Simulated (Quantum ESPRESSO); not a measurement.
# Run report: Ti, single-point calculation (part 2 of 2)

Ti (P6₃/mmc, 2 atoms in the cell); Kohn-Sham DFT of a periodic cell, LDA, GBRV 1.5 LDA, no spin polarisation (Quantum ESPRESSO 7.5); cutoff 612.26 eV, 10×10×6 k-mesh, fermi-dirac of 0.05 eV. The structure derives from an entry of the Crystallography Open Database.

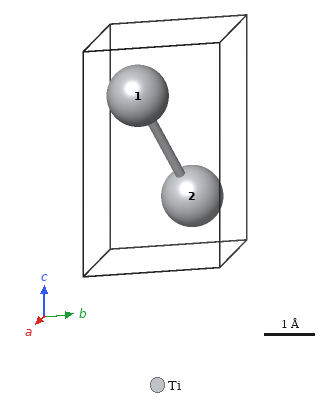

Figure 1. The structure (ball-and-stick view of the cell of the calculation, seen slightly off an axis; atoms are numbered from 1 in the order of the input).

What the program printed, continued:
```
   -43.3362 -43.2606 -20.1515 -19.9541 -19.9042 -19.7619 -19.6938 -19.6333
     9.0520  11.1518  11.5806  12.3801  13.3198  13.7080  13.8158  15.1320
    15.2265  15.3033  16.1839

          k = 0.0000 0.3464 0.2101 (  1208 PWs)   bands (ev):

   -43.3203 -43.2766 -20.1394 -20.0110 -19.8447 -19.7349 -19.7088 -19.6607
     9.4503  10.6964  11.8197  12.4711  13.1269  13.6543  13.9766  14.8265
    15.4304  15.5220  15.9764

          k = 0.0000 0.3464-0.3152 (  1210 PWs)   bands (ev):

   -43.2985 -43.2985 -20.0894 -20.0894 -19.7626 -19.7626 -19.6979 -19.6979
    10.0412  10.0412  12.2329  12.2329  13.3067  13.3067  14.3779  14.3779
    15.6988  15.6988  16.1305

          k = 0.0000 0.4619 0.0000 (  1206 PWs)   bands (ev):

   -43.3101 -43.2508 -20.1002 -20.0569 -19.9846 -19.8055 -19.7543 -19.6422
     9.9892  10.9757  11.1847  12.2504  13.3788  13.5212  13.8329  15.8472
    16.0446  16.1413  16.3214

          k = 0.0000 0.4619 0.1051 (  1217 PWs)   bands (ev):

   -43.3061 -43.2548 -20.1601 -20.0359 -19.9597 -19.7947 -19.7391 -19.6533
     9.9813  10.9074  11.4043  12.1488  13.5158  13.6294  13.8545  15.8074
    15.8785  16.0580  16.2716

          k = 0.0000 0.4619 0.2101 (  1215 PWs)   bands (ev):

   -43.2953 -43.2656 -20.1929 -20.1120 -19.8545 -19.7651 -19.7334 -19.6835
    10.0593  10.6690  11.7411  12.2171  13.5621  13.9105  14.0441  15.2080
    15.9573  15.9923  16.1797

          k = 0.0000 0.4619-0.3152 (  1202 PWs)   bands (ev):

   -43.2804 -43.2804 -20.1740 -20.1740 -19.7718 -19.7718 -19.7244 -19.7244
    10.3105  10.3105  12.0981  12.0981  13.8198  13.8198  14.5102  14.5102
    16.0674  16.0674  16.4061

          k = 0.0000-0.5774 0.0000 (  1216 PWs)   bands (ev):

   -43.2956 -43.2516 -20.1453 -20.0247 -20.0113 -19.8182 -19.7874 -19.6497
    10.5450  10.7305  11.0326  12.2792  13.2947  13.4446  13.9889  16.1333
    16.3394  16.3609  17.1595

          k = 0.0000-0.5774 0.1051 (  1212 PWs)   bands (ev):

   -43.2926 -43.2545 -20.1871 -20.0696 -19.9457 -19.8071 -19.7648 -19.6611
    10.3138  10.7533  11.4817  11.9655  13.4425  13.8718  13.9006  15.9777
    16.2095  16.3488  16.8704

          k = 0.0000-0.5774 0.2101 (  1212 PWs)   bands (ev):

   -43.2846 -43.2625 -20.2223 -20.1500 -19.8459 -19.7765 -19.7459 -19.6922
    10.2019  10.6332  11.8079  12.0426  13.7633  13.8703  14.4655  15.3020
    16.2232  16.3152  16.3444

          k = 0.0000-0.5774-0.3152 (  1224 PWs)   bands (ev):

   -43.2735 -43.2735 -20.2092 -20.2092 -19.7722 -19.7722 -19.7345 -19.7345
    10.3466  10.3466  12.0428  12.0428  14.1939  14.1939  14.5260  14.5260
    16.2687  16.2687  16.5845

          k = 0.1000 0.1732 0.0000 (  1200 PWs)   bands (ev):

   -43.3851 -43.2669 -20.2505 -19.7899 -19.7479 -19.6779 -19.6433 -19.6030
     7.5583  10.7957  12.5563  12.7636  13.7273  13.8815  14.1854  14.2382
    14.2386  14.6399  16.0880

          k = 0.1000 0.1732 0.1051 (  1206 PWs)   bands (ev):

   -43.3772 -43.2748 -20.2174 -19.7776 -19.7657 -19.7065 -19.6365 -19.6111
     7.7672  10.7057  12.3085  12.8096  13.5909  13.7930  13.9057  14.3219
    14.6060  14.7428  16.0540

          k = 0.1000 0.1732 0.2101 (  1203 PWs)   bands (ev):

   -43.3557 -43.2966 -20.1258 -19.8637 -19.7447 -19.7010 -19.6514 -19.6326
     8.3625  10.1675  12.1974  12.9088  13.1637  13.6341  13.8261  14.1274
    15.0667  15.2116  15.8865

          k = 0.1000 0.1732-0.3152 (  1206 PWs)   bands (ev):

   -43.3263 -43.3263 -19.9975 -19.9975 -19.7052 -19.7052 -19.6581 -19.6581
     9.2401   9.2401  12.5337  12.5337  13.3124  13.3124  13.9170  13.9170
    15.5329  15.5329  15.8059

          k = 0.1000 0.2887 0.0000 (  1211 PWs)   bands (ev):

   -43.3545 -43.2576 -20.1773 -19.9095 -19.8521 -19.7411 -19.6803 -19.6328
     8.5150  11.2696  11.8851  12.2736  13.5073  13.5308  14.0136  14.6444
    14.8978  15.3167  16.1759

          k = 0.1000 0.2887 0.1051 (  1212 PWs)   bands (ev):

   -43.3480 -43.2641 -20.1650 -19.8987 -19.8636 -19.7541 -19.6719 -19.6406
     8.6856  11.2373  11.7378  12.3469  13.3307  13.6620  13.8916  14.6730
    15.0568  15.2637  16.1292

          k = 0.1000 0.2887 0.2101 (  1210 PWs)   bands (ev):

   -43.3304 -43.2819 -20.1238 -19.9628 -19.8162 -19.7487 -19.6828 -19.6614
     9.1713  10.6928  11.9024  12.5071  13.0484  13.4888  13.9707  14.5619
    15.3548  15.4413  15.9589

          k = 0.1000 0.2887-0.3152 (  1204 PWs)   bands (ev):

   -43.3062 -43.3062 -20.0520 -20.0520 -19.7575 -19.7575 -19.6888 -19.6888
     9.8913   9.8913  12.3210  12.3210  13.1173  13.1173  14.2608  14.2608
    15.6754  15.6754  16.0524

          k = 0.1000 0.4041 0.0000 (  1223 PWs)   bands (ev):

   -43.3207 -43.2513 -20.0879 -20.0400 -19.9465 -19.8019 -19.7333 -19.6601
     9.6556  11.2482  11.3737  12.1176  13.2742  13.6864  13.6992  15.2746
    15.6694  16.1373  16.2376

          k = 0.1000 0.4041 0.1051 (  1215 PWs)   bands (ev):

   -43.3160 -43.2560 -20.1342 -20.0071 -19.9395 -19.8021 -19.7194 -19.6670
     9.7358  11.1726  11.4556  12.1910  13.2353  13.6451  13.7610  15.2353
    15.7665  15.8204  16.3439

          k = 0.1000 0.4041 0.2101 (  1217 PWs)   bands (ev):

   -43.3034 -43.2687 -20.1566 -20.0687 -19.8565 -19.7815 -19.7229 -19.6821
     9.9783  10.8224  11.7882  12.3614  13.1147  13.4976  14.0076  14.9683
    15.6628  16.0004  16.2934

          k = 0.1000 0.4041-0.3152 (  1206 PWs)   bands (ev):

   -43.2860 -43.2860 -20.1313 -20.1313 -19.7904 -19.7904 -19.7124 -19.7124
    10.3668  10.3668  12.2108  12.2108  13.2266  13.2266  14.4424  14.4424
    16.0569  16.0569  16.4044

          k = 0.1000 0.5196 0.0000 (  1224 PWs)   bands (ev):

   -43.2957 -43.2514 -20.1211 -20.0122 -20.0045 -19.8376 -19.7865 -19.6768
    10.5253  10.9730  11.1028  12.1439  13.2105  13.4441  13.9799  15.9739
    16.1318  16.2650  17.0174

          k = 0.1000 0.5196 0.1051 (  1218 PWs)   bands (ev):

   -43.2928 -43.2544 -20.1640 -20.0527 -19.9477 -19.8238 -19.7656 -19.6837
    10.3898  10.9466  11.4658  11.9899  13.2486  13.6485  13.9758  15.8367
    16.0302  16.2113  16.9350

          k = 0.1000 0.5196 0.2101 (  1214 PWs)   bands (ev):

   -43.2846 -43.2625 -20.1998 -20.1309 -19.8675 -19.7832 -19.7583 -19.6955
    10.3343  10.7976  11.8007  12.1865  13.1918  13.8382  14.2093  15.2244
    15.9599  16.3454  16.7306

          k = 0.1000 0.5196-0.3152 (  1214 PWs)   bands (ev):

   -43.2735 -43.2735 -20.1880 -20.1880 -19.8075 -19.8075 -19.7215 -19.7215
    10.5002  10.5002  12.1414  12.1414  13.5142  13.5142  14.6714  14.6714
    16.1176  16.1176  17.0312

          k = 0.2000 0.3464 0.0000 (  1220 PWs)   bands (ev):

   -43.3246 -43.2517 -20.0990 -19.9766 -19.9622 -19.7877 -19.7261 -19.6906
     9.5476  11.4915  11.6057  11.8233  13.1534  13.6205  13.8108  14.9236
    15.6485  16.1513  16.1611

          k = 0.2000 0.3464 0.1051 (  1223 PWs)   bands (ev):

   -43.3197 -43.2566 -20.1215 -19.9931 -19.9127 -19.8170 -19.6999 -19.6977
     9.6622  11.3454  11.7290  11.9041  13.1450  13.6138  13.6772  14.9295
    15.7577  15.7883  16.3787

          k = 0.2000 0.3464 0.2101 (  1212 PWs)   bands (ev):

   -43.3064 -43.2699 -20.1334 -20.0465 -19.8336 -19.8239 -19.7190 -19.6850
     9.9863  10.9657  12.0135  12.1320  13.0099  13.2366  13.8716  14.8073
    15.6135  16.0436  16.4085

          k = 0.2000 0.3464-0.3152 (  1216 PWs)   bands (ev):

   -43.2882 -43.2882 -20.1051 -20.1051 -19.8070 -19.8070 -19.7084 -19.7084
    10.4586  10.4586  12.2883  12.2883  12.8932  12.8932  14.3101  14.3101
    16.1667  16.1667  16.4157

          k = 0.2000 0.4619 0.0000 (  1226 PWs)   bands (ev):

   -43.2960 -43.2512 -20.0635 -20.0137 -19.9854 -19.8579 -19.7850 -19.7368
    10.5829  11.2332  11.4063  11.8262  13.0215  13.4830  13.9482  15.3981
    16.1267  16.1450  17.0582

          k = 0.2000 0.4619 0.1051 (  1218 PWs)   bands (ev):

   -43.2930 -43.2542 -20.1091 -20.0465 -19.9260 -19.8687 -19.7625 -19.7283
    10.5862  11.2141  11.5132  11.9503  13.0479  13.3312  13.9530  15.3768
    15.8172  16.2372  17.1553

          k = 0.2000 0.4619 0.2101 (  1217 PWs)   bands (ev):

   -43.2848 -43.2624 -20.1509 -20.1014 -19.8981 -19.8317 -19.7561 -19.7007
    10.6554  11.0621  11.8361  12.3032  12.8709  13.0847  14.0681  14.9784
    15.7247  16.3728  17.2601

          k = 0.2000 0.4619-0.3152 (  1220 PWs)   bands (ev):

   -43.2736 -43.2736 -20.1468 -20.1468 -19.8594 -19.8594 -19.7127 -19.7127
    10.8334  10.8334  12.2915  12.2915  12.8232  12.8232  14.4008  14.4008
    16.1565  16.1565  17.4971

          k = 0.2000 0.5774 0.0000 (  1220 PWs)   bands (ev):

   -43.2817 -43.2544 -20.0964 -19.9792 -19.9638 -19.9010 -19.8247 -19.7533
    11.0619  11.1439  11.2430  11.8837  13.0603  13.2685  14.1397  15.8312
    16.1101  16.1382  17.8003

          k = 0.2000 0.5774 0.1051 (  1225 PWs)   bands (ev):

   -43.2799 -43.2562 -20.1265 -20.0327 -19.9624 -19.8445 -19.8083 -19.7425
    10.8361  11.2963  11.5683  11.7960  12.9979  13.2767  14.1576  15.7590
    15.8326  16.1851  17.8692

          k = 0.2000 0.5774 0.2101 (  1217 PWs)   bands (ev):

   -43.2748 -43.2611 -20.1640 -20.1126 -19.9310 -19.8333 -19.7630 -19.7101
    10.7897  11.2023  11.8856  12.1746  12.7310  13.1862  14.2990  15.0890
    15.8787  16.2082  17.9908

          k = 0.2000 0.5774-0.3152 (  1222 PWs)   bands (ev):

   -43.2680 -43.2680 -20.1618 -20.1618 -19.8820 -19.8820 -19.7124 -19.7124
    10.9414  10.9414  12.2926  12.2926  12.7956  12.7956  14.5908  14.5908
    16.0404  16.0404  18.2356

          k = 0.3000 0.5196 0.0000 (  1214 PWs)   bands (ev):

   -43.2745 -43.2574 -20.0614 -19.9707 -19.9358 -19.9205 -19.8488 -19.8121
    11.1911  11.2987  11.5610  11.6085  12.9810  13.1867  14.2343  15.6578
    16.0595  16.0767  18.1018

          k = 0.3000 0.5196 0.1051 (  1224 PWs)   bands (ev):

   -43.2733 -43.2585 -20.0621 -20.0527 -19.9772 -19.8587 -19.8139 -19.7831
    11.2210  11.3317  11.6014  11.7316  12.9658  13.0273  14.2107  15.6379
    15.7495  16.1112  18.2817

          k = 0.3000 0.5196 0.2101 (  1222 PWs)   bands (ev):

   -43.2701 -43.2616 -20.1175 -20.1021 -19.9767 -19.8766 -19.7503 -19.7216
    11.2929  11.3636  11.7801  12.0159  12.6989  12.8644  14.2218  14.9913
    15.8178  16.1318  18.5900

          k = 0.3000 0.5196-0.3152 (  1228 PWs)   bands (ev):

   -43.2658 -43.2658 -20.1340 -20.1340 -19.9286 -19.9286 -19.7090 -19.7090
    11.3509  11.3509  12.0547  12.0547  12.6443  12.6443  14.4505  14.4505
    16.0019  16.0019  18.9653

     the Fermi energy is    12.8373 ev

!    total energy              =    -238.47250320 Ry
     estimated scf accuracy    <          2.7E-10 Ry
     smearing contrib. (-TS)   =      -0.00152984 Ry
     internal energy E=F+TS    =    -238.47097337 Ry

     The total energy is F=E-TS. E is the sum of the following terms:
     one-electron contribution =     -82.61019577 Ry
     hartree contribution      =      48.87766401 Ry
     xc contribution           =     -35.65636362 Ry
     ewald contribution        =    -169.08207799 Ry

     convergence has been achieved in  10 iterations

     Computing stress (Cartesian axis) and pressure

     negative rho (up, down):  9.713E-04 0.000E+00
          total   stress  (Ry/bohr**3)                   (kbar)     P=      -97.38
  -0.00064601  -0.00000000   0.00000000          -95.03       -0.00        0.00
  -0.00000000  -0.00064601   0.00000000           -0.00      -95.03        0.00
   0.00000000   0.00000000  -0.00069385            0.00        0.00     -102.07

=------------------------------------------------------------------------------=
   JOB DONE.
=------------------------------------------------------------------------------=
```

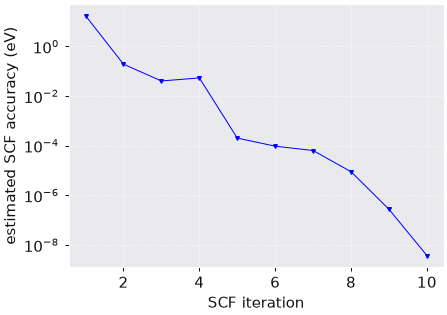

Figure 2. Convergence of the self-consistent field: estimated SCF accuracy against the iteration. The field takes 10 iterations in all.

This output came from the following input.

Input:
```
&CONTROL
  calculation = 'scf'
  prefix = 'pwscf'
  outdir = './tmp'
  pseudo_dir = './pseudo'
  tstress = .true.
  disk_io = 'nowf'
/
&SYSTEM
  ibrav = 0
  nat = 2
  ntyp = 1
  ecutwfc = 45
  ecutrho = 360
  nbnd = 19
  occupations = 'smearing'
  smearing = 'fd'
  degauss = 0.00367493
/
&ELECTRONS
  conv_thr = 4d-10
  electron_maxstep = 120
  mixing_beta = 0.5
/
ATOMIC_SPECIES
Ti    47.8670 ti_lda_v1.4.uspp.F.UPF
CELL_PARAMETERS angstrom
   2.9500000000    0.0000000000    0.0000000000
  -1.4750000000    2.5547749412    0.0000000000
   0.0000000000    0.0000000000    4.6800000000
ATOMIC_POSITIONS crystal
Ti     0.6666666667    0.3333333333    0.7500000000
Ti     0.3333333333    0.6666666667    0.2500000000
K_POINTS automatic
10 10 6 0 0 0
```

Run as:
```bash
OMP_NUM_THREADS=1 mpirun -n 2 pw.x -nk 2 -in pw.in > pw.out
```

Key numbers:

```csv
quantity,value
outcome,converged
space group (tolerance 0.01 Å),P6₃/mmc (194)
electrons treated,24
free energy,−3244.5837 eV
Fermi energy,12.837 eV
gap on the k-point mesh,none (metallic)
pressure,−9.74 GPa
hardware,"2 threads of AMD EPYC (Zen 3), 32 GiB of memory available, shared host"
wall time,9.4 s (CPU time 18 s)
peak memory,0.2 GiB
```

Notes:

Notes on the run: negative rho. The cell is under a tension of 9.7 GPa at this level, so it is not at its volume of zero pressure.
